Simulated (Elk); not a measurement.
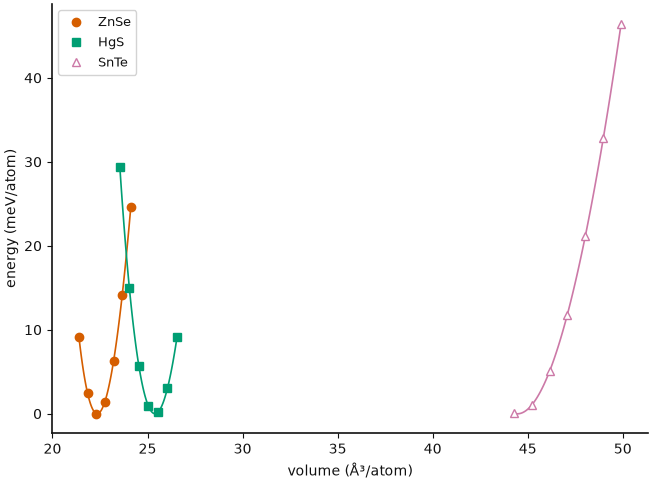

Figure. Energy against volume, with one curve for each compound, for HgS, SnTe and ZnSe (all in space group F-43m (No. 216)).

Settings that differ: ZnSe: k mesh 8×8×8; HgS: k mesh 8×8×8; SnTe: k mesh 7×7×7.

The fitted equilibrium volumes, smallest first, are ZnSe 22.355, HgS 25.393, SnTe 44.453 Å³/atom. The fitted bulk moduli, smallest first, are SnTe 26.6, HgS 60.3, ZnSe 65.1 GPa.

Computed with Elk 11.2.3 (patched build): all-electron LAPW DFT, no spin polarisation; energies at scaled volumes of the given cell, shape and fractions fixed, counted from the fit's minimum, third-order Birch-Murnaghan fit. Level: PBEsol.

```tsv
setting	value
occupations	Fermi–Dirac
smearing width	0.05 eV
potentials	APW+lo converged
```

Limits of the calculation: spin-orbit coupling left out, heavy elements (HgS).

Timing: 3 timed runs behind this (PBEsol equation of state; inputs of 2 atoms) took 10 to 18 min of wall time each, on 2 to 4 threads of Arm Neoverse V2. Launch command of the longest: `OMP_NUM_THREADS=2 elk`. The hosts were shared with other jobs.
